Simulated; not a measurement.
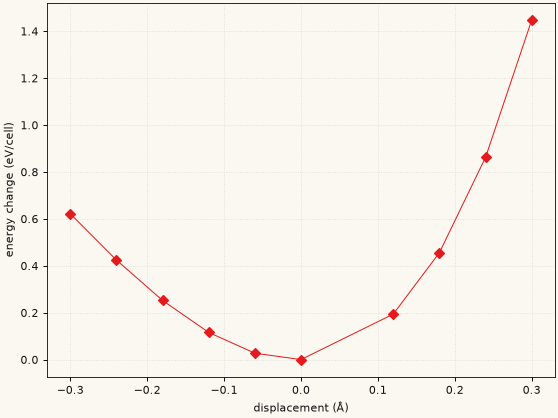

**Figure.** Energy change against displacement for GaN, space group P6_3mc (No. 186).

The energy rises on both sides of the starting structure, which is therefore the lowest of these points. The energy change is 0.62 eV/cell at displacement −0.30 Å and 1.45 eV/cell at 0.30 Å; the lowest computed point is at displacement 0.00 Å (0.00 eV/cell), in a single well. The harmonic force constant k (E = k x²/2 near the start) is 21.2 eV/Å².

How it was computed, with an electronic-structure code: one atom of a crystal moved along a line, all else fixed, by plane-wave density functional theory with PAW datasets, free energies less that of the undisturbed cell; scalar-relativistic. Level: PBE, no spin polarisation.

wave cutoff 420 eV; k mesh 12×12×6; occupations Gaussian; smearing width 0.05 eV; k shift (0, 0, 0) (mesh steps); start as given; moved atom 1; direction (0, 0, 1) (Cartesian unit vector).

Starting cell:
```xyz
4
Lattice="3.1800 0.0000 0.0000 -1.5900 2.7540 0.0000 0.0000 0.0000 5.1660" Properties=species:S:1:pos:R:3 pbc="T T T"
Ga    0.0000    1.8360    0.0000
Ga    1.5900    0.9180    2.5830
N     0.0000    1.8360    1.9373
N     1.5900    0.9180    4.5203
```

Note: reference crystal is not relaxed.

Run times: 10 of the runs behind this (PBE single point; inputs of 4 atoms) needed 2.5 to 3.8 s of wall time each (median 2.9 s), on 2 threads of Arm Neoverse V2 or Intel Xeon Platinum 8488C (Sapphire Rapids). Launch command: `dft run input.yaml --threads 2 --pin off --max-ram 5120MiB --backend cpu --events-out ev --progress --plain --runs-dir out`. The hosts were shared with other jobs. The program was a development build.
